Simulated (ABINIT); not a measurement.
## Run report: TiB₂, geometry relaxation (part 1 of 3)

TiB₂ (3 atoms in the cell), computed with Kohn-Sham DFT of a periodic cell, LDA, PseudoDojo NC SR LDA v0.4.1 standard, no spin polarisation (ABINIT 10.8.3).

The structure derives from an entry of the Crystallography Open Database.

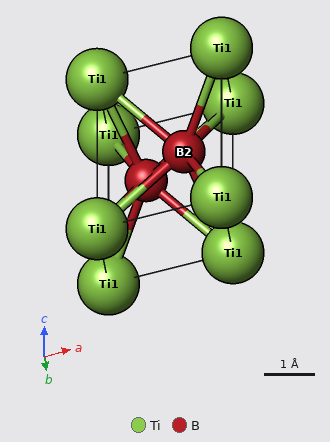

**Figure 1.** The structure as given in the input (ball-and-stick view of the cell of the calculation, seen at an oblique angle; atoms are numbered from 1 in the order of the input). An atom can appear more than once, as a periodic image. Near neighbours in the periodic cell (some may lie outside the picture): Ti has 12 B at 2.38 Å; B has 3 B at 1.75 Å and 6 Ti at 2.38 Å.

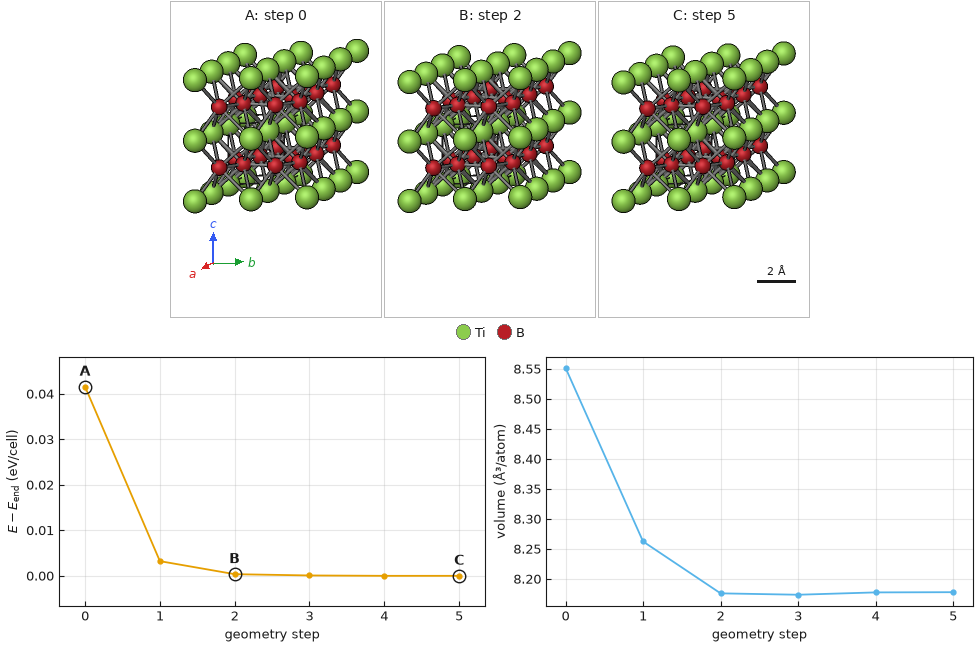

**Figure 2.** Frames of the relaxation (ball-and-stick view of the cell of the calculation, repeated 3 × 2 × 2, seen slightly off an axis) above the curves, on which the letters mark them (steps are counted from 0).

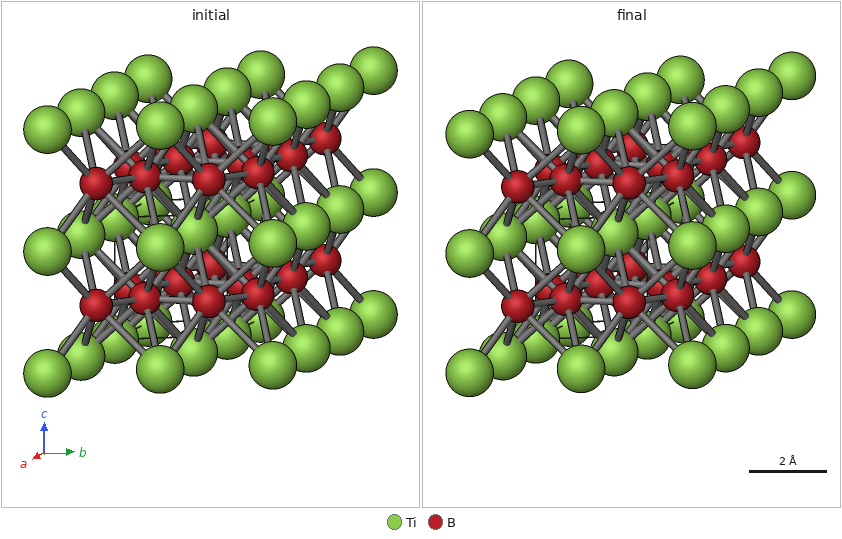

**Figure 3.** Before (left) and after (right) the relaxation, at one scale (ball-and-stick view of the cell of the calculation, repeated 3 × 2 × 2, seen slightly off an axis). No atom moves by more than 0.005 Å relative to the cell. The volume changes by −4.4 %, with a = b 3.029 → 2.994 Å (−1.2 %), c 3.228 → 3.160 Å (−2.1 %). Distances before and after: Ti1–B2 2.380 → 2.342 Å, B2–B3 1.749 → 1.729 Å. The space group stays P6/mmm (No. 191). After 5 geometry steps the energy has fallen by 41.6 meV per cell of the calculation. All forces vanish by symmetry, so only the cell relaxes. (Atoms are counted from 1 in the order of the input.)

The input and output of the run follow.

Input file
```
pp_dirpath "./"
pseudos "Ti.upf, B.upf"

acell 3*1.0
rprim
     5.7243583767     0.0000000000     0.0000000000
    -2.8621791884     4.9574397745     0.0000000000
     0.0000000000     0.0000000000     6.1007918207
ntypat 2
znucl 22 5
natom 3
typat 1 2 2
chkprim 0
chksymtnons 0
tolsym 1.0e-6
xred
            0.0            0.0            0.0
            2/3            1/3            1/2
            1/3            2/3            1/2

ecut 42.0
ecutsm 0.5

kptopt 1
ngkpt 8 8 6
nshiftk 1
shiftk 0.0 0.0 0.0

ixc 7

nband 13
occopt 3
tsmear 0.00183747

nstep 80
tolvrs 1.0e-12

iomode 3
prteig 0
prtebands 0
prtwf 0
prtden 0

ionmov 2
optcell 2
ntime 50
tolmxf 2.0e-5
dilatmx 1.08
```

Launched with:
```bash
mpirun --bind-to none -np 4 abinit run.abi > log 2>&1
```

What the program printed
```
.Version 10.8.3 of ABINIT
 Symmetries : space group P6/m m m (#191); Bravais hP (primitive hexag.)
================================================================================
 Values of the parameters that define the memory need of the present run
     intxc =       0    ionmov =       2      iscf =       7    lmnmax =       6
     lnmax =       6     mgfft =      40  mpssoang =       3    mqgrid =    3001
     natom =       3  nloc_mem =       1    nspden =       1   nspinor =       1
    nsppol =       1      nsym =      24    n1xccc =    2501    ntypat =       2
    occopt =       3   xclevel =       1
       mpw =        2857          nfft =       64000          nkpt =          40
================================================================================
================================================================================

--------------------------------------------------------------------------------
------------- Echo of variables that govern the present computation ------------
--------------------------------------------------------------------------------
 -outvars: echo values of preprocessed input variables --------
            acell      1.0000000000E+00  1.0000000000E+00  1.0000000000E+00 Bohr
              amu      4.78800000E+01  1.08110000E+01
          chkprim           0
      chksymtnons           0
          dilatmx      1.08000000E+00
             ecut      4.20000000E+01 Hartree
           ecutsm      5.00000000E-01 Hartree
           ionmov           2
              ixc           7
         kptrlatt        8    0    0      0    8    0      0    0    6
          kptrlen      3.66047509E+01
            natom           3
            nband          13
            ngfft          40      40      40
             nkpt          40
            nstep          80
             nsym          24
            ntime          50
           ntypat           2
           occopt           3
          optcell           2
           prtden           0
        prtebands           0
           prteig           0
            prtwf           0
            rprim      5.7243583767E+00  0.0000000000E+00  0.0000000000E+00
                      -2.8621791884E+00  4.9574397745E+00  0.0000000000E+00
                       0.0000000000E+00  0.0000000000E+00  6.1007918207E+00
          spgroup         191
           tolmxf      2.00000000E-05
           tolsym      1.00000000E-06
           tolvrs      1.00000000E-12
           tsmear      1.83747000E-03 Hartree
            typat      1  2  2
           xangst      0.0000000000E+00  0.0000000000E+00  0.0000000000E+00
                       1.5145999990E+00  8.7445471710E-01  1.6141999989E+00
                      -1.7639297862E-11  1.7489094342E+00  1.6141999989E+00
            xcart      0.0000000000E+00  0.0000000000E+00  0.0000000000E+00
                       2.8621791883E+00  1.6524799248E+00  3.0503959103E+00
                      -3.3333442013E-11  3.3049598497E+00  3.0503959103E+00
             xred      0.0000000000E+00  0.0000000000E+00  0.0000000000E+00
                       6.6666666667E-01  3.3333333333E-01  5.0000000000E-01
                       3.3333333333E-01  6.6666666667E-01  5.0000000000E-01
            znucl       22.00000    5.00000

================================================================================

 chkinp: Checking input parameters for consistency.

================================================================================
== DATASET  1 ==================================================================

--- !DatasetInfo
iteration_state: {dtset: 1, }
dimensions: {natom: 3, nkpt: 40, mband: 13, nsppol: 1, nspinor: 1, nspden: 1, mpw: 2857, }
cutoff_energies: {ecut:  42.0, pawecutdg:  -1.0, }
electrons: {nelect:   1.80000000E+01, charge:   0.00000000E+00, occopt:   3.00000000E+00, tsmear:   1.83747000E-03, }
meta: {optdriver: 0, ionmov: 2, optcell: 2, iscf: 7, paral_kgb: 0, }
...

 Exchange-correlation functional for the present dataset will be:
  LDA: Perdew-Wang 92 LSD fit to Ceperley-Alder data - ixc=7
  J.P.Perdew and Y.Wang, PRB 45, 13244 (1992)

 Real(R)+Recip(G) space primitive vectors, cartesian coordinates (Bohr,Bohr^-1):
 R(1)=  5.7243584  0.0000000  0.0000000  G(1)=  0.1746921  0.1008585  0.0000000
 R(2)= -2.8621792  4.9574398  0.0000000  G(2)=  0.0000000  0.2017170  0.0000000
 R(3)=  0.0000000  0.0000000  6.1007918  G(3)=  0.0000000  0.0000000  0.1639131
 Unit cell volume ucvol=  1.7312926E+02 bohr^3
 Angles (23,13,12)=  9.00000000E+01  9.00000000E+01  1.20000000E+02 degrees

 getcut: wavevector=  0.0000  0.0000  0.0000  ngfft=  40  40  40
         ecut(hartree)=     48.989   => boxcut(ratio)=   2.08094

--- Pseudopotential description ------------------------------------------------
- pspini: atom type   1  psp file is ./Ti.upf
  22.00000  12.00000  180309                  znucl, zion, pspdat
12 -1012 2 -1 1568                            pspcod,pspxc,lmax,lloc,mmax
     nproj     2     2     2

- pspini: atom type   2  psp file is ./B.upf
   5.00000   3.00000  180309                  znucl, zion, pspdat
12 -1012 1 -1 1498                            pspcod,pspxc,lmax,lloc,mmax
     nproj     2     2     0

   3.82158274E+02                                ecore*ucvol(ha*bohr**3)
--------------------------------------------------------------------------------

================================================================================

=== [ionmov= 2] Broyden-Fletcher-Goldfarb-Shanno method (forces)
================================================================================

--- Iteration: ( 1/50) Internal Cycle: (1/1)
--------------------------------------------------------------------------------

---SELF-CONSISTENT-FIELD CONVERGENCE--------------------------------------------

--- !BeginCycle
iteration_state: {dtset: 1, itime: 1, icycle: 1, }
solver: {iscf: 7, nstep: 80, nline: 4, wfoptalg: 0, }
tolerances: {tolvrs: 1.00E-12, }
...

     iter   Etot(hartree)      deltaE(h)  residm     vres2
 ETOT  1  -65.099924302240    -6.510E+01 1.198E-01 1.987E+03
 ETOT  2  -64.376690914156     7.232E-01 6.789E-01 7.227E+03
 ETOT  3  -65.379807636718    -1.003E+00 2.581E-02 4.632E+01
 ETOT  4  -65.385923377371    -6.116E-03 1.264E-02 1.035E+01
 ETOT  5  -65.387068484574    -1.145E-03 4.640E-03 2.197E+00
 ETOT  6  -65.387350268983    -2.818E-04 7.317E-03 3.784E-02
 ETOT  7  -65.387356515258    -6.246E-06 2.602E-03 1.178E-03
 ETOT  8  -65.387356701992    -1.867E-07 3.003E-03 1.402E-04
 ETOT  9  -65.387356721549    -1.956E-08 1.946E-03 2.849E-06
 ETOT 10  -65.387356721945    -3.958E-10 1.210E-03 3.299E-09
 ETOT 11  -65.387356721947    -2.217E-12 1.624E-03 2.105E-10
 ETOT 12  -65.387356721948    -1.137E-12 9.095E-04 2.308E-10
 ETOT 13  -65.387356721948    -2.984E-13 1.210E-03 5.808E-12
 ETOT 14  -65.387356721949    -1.009E-12 6.222E-04 1.979E-13

 At SCF step   14       vres2   =  1.98E-13 < tolvrs=  1.00E-12 =>converged.

 Cartesian components of stress tensor (hartree/bohr^3)
  sigma(1 1)=  3.60016193E-04  sigma(3 2)=  0.00000000E+00
  sigma(2 2)=  3.60016193E-04  sigma(3 1)=  0.00000000E+00
  sigma(3 3)=  4.20689143E-04  sigma(2 1)=  1.32221239E-13

--- !ResultsGS
iteration_state: {dtset: 1, itime: 1, icycle: 1, }
comment   : Summary of ground state results
lattice_vectors:
- [  5.7243584,   0.0000000,   0.0000000, ]
- [ -2.8621792,   4.9574398,   0.0000000, ]
- [  0.0000000,   0.0000000,   6.1007918, ]
lattice_lengths: [   5.72436,    5.72436,    6.10079, ]
lattice_angles: [ 90.000,  90.000, 120.000, ] # degrees, (23, 13, 12)
lattice_volume:   1.7312926E+02
convergence: {deltae: -1.009E-12, res2:  1.979E-13, residm:  6.222E-04, diffor: null, }
etotal    :  -6.53873567E+01
entropy   :   0.00000000E+00
fermie    :   4.27367274E-01
cartesian_stress_tensor: # hartree/bohr^3
- [  3.60016193E-04,   1.32221239E-13,   0.00000000E+00, ]
- [  1.32221239E-13,   3.60016193E-04,   0.00000000E+00, ]
- [  0.00000000E+00,   0.00000000E+00,   4.20689143E-04, ]
pressure_GPa:  -1.1187E+01
xred      :
- [  0.0000E+00,   0.0000E+00,   0.0000E+00, Ti]
- [  6.6667E-01,   3.3333E-01,   5.0000E-01,  B]
- [  3.3333E-01,   6.6667E-01,   5.0000E-01,  B]
cartesian_forces: # hartree/bohr
- [ -0.00000000E+00,   1.81050794E-29,  -0.00000000E+00, ]
- [  4.70383761E-29,  -1.44840635E-28,  -0.00000000E+00, ]
- [ -4.70383761E-29,   1.26735556E-28,  -0.00000000E+00, ]
force_length_stats: {min:   1.81050794E-29, max:   1.52287289E-28, mean:   1.01858538E-28, }
...

 Integrated electronic density in atomic spheres:
 ------------------------------------------------
 Atom  Sphere_radius  Integrated_density
    1        2.00000          9.59758801
    2        2.00000          2.81455158
    3        2.00000          2.81455158

---OUTPUT-----------------------------------------------------------------------

 Cartesian coordinates (xcart) [bohr]
  0.00000000000000E+00  0.00000000000000E+00  0.00000000000000E+00
  2.86217918833333E+00  1.65247992483333E+00  3.05039591035000E+00
 -3.33334420132536E-11  3.30495984966667E+00  3.05039591035000E+00
 Reduced coordinates (xred)
  0.00000000000000E+00  0.00000000000000E+00  0.00000000000000E+00
  6.66666666666667E-01  3.33333333333333E-01  5.00000000000000E-01
  3.33333333333333E-01  6.66666666666667E-01  5.00000000000000E-01
 Cartesian forces (fcart) [Ha/bohr]; max,rms= 1.44841E-28 6.81450E-29 (free atoms)
 -0.00000000000000E+00  1.81050794068125E-29 -0.00000000000000E+00
  4.70383761106630E-29 -1.44840635254025E-28 -0.00000000000000E+00
 -4.70383761106630E-29  1.26735555847213E-28 -0.00000000000000E+00
 Gradient of E wrt nuclear positions in reduced coordinates (gred)
  0.00000000000000E+00 -8.97548407718129E-29 -0.00000000000000E+00
 -2.69264522315439E-28  8.52670987332223E-28 -0.00000000000000E+00
  2.69264522315439E-28 -7.62916146560410E-28 -0.00000000000000E+00
 Scale of Primitive Cell (acell) [bohr]
  1.00000000000000E+00  1.00000000000000E+00  1.00000000000000E+00
 Real space primitive translations (rprimd) [bohr]
  5.72435837670000E+00  0.00000000000000E+00  0.00000000000000E+00
 -2.86217918840000E+00  4.95743977450000E+00  0.00000000000000E+00
  0.00000000000000E+00  0.00000000000000E+00  6.10079182070000E+00
 Unitary Cell Volume (ucvol) [Bohr^3]=  1.73129258006904E+02
 Angles (23,13,12)= [degrees]
  9.00000000000000E+01  9.00000000000000E+01  1.20000000000876E+02
 Lengths [Bohr]
  5.72435837670000E+00  5.72435837664840E+00  6.10079182070000E+00
 Stress tensor in cartesian coordinates (strten) [Ha/bohr^3]
  3.60016193022667E-04  1.32221238783647E-13  0.00000000000000E+00
  1.32221238783647E-13  3.60016193490470E-04  0.00000000000000E+00
  0.00000000000000E+00  0.00000000000000E+00  4.20689142926495E-04
 Total energy (etotal) [Ha]= -6.53873567219493E+01

--- Iteration: ( 2/50) Internal Cycle: (1/1)
--------------------------------------------------------------------------------

---SELF-CONSISTENT-FIELD CONVERGENCE--------------------------------------------

--- !BeginCycle
iteration_state: {dtset: 1, itime: 2, icycle: 1, }
solver: {iscf: 7, nstep: 80, nline: 4, wfoptalg: 0, }
tolerances: {tolvrs: 1.00E-12, }
...
```

Time and hardware: a run of the LDA cell relaxation behind this (3 atoms in its input) took 71 s of wall time on 4 MPI ranks of Arm Neoverse V1. The host was shared with other jobs.
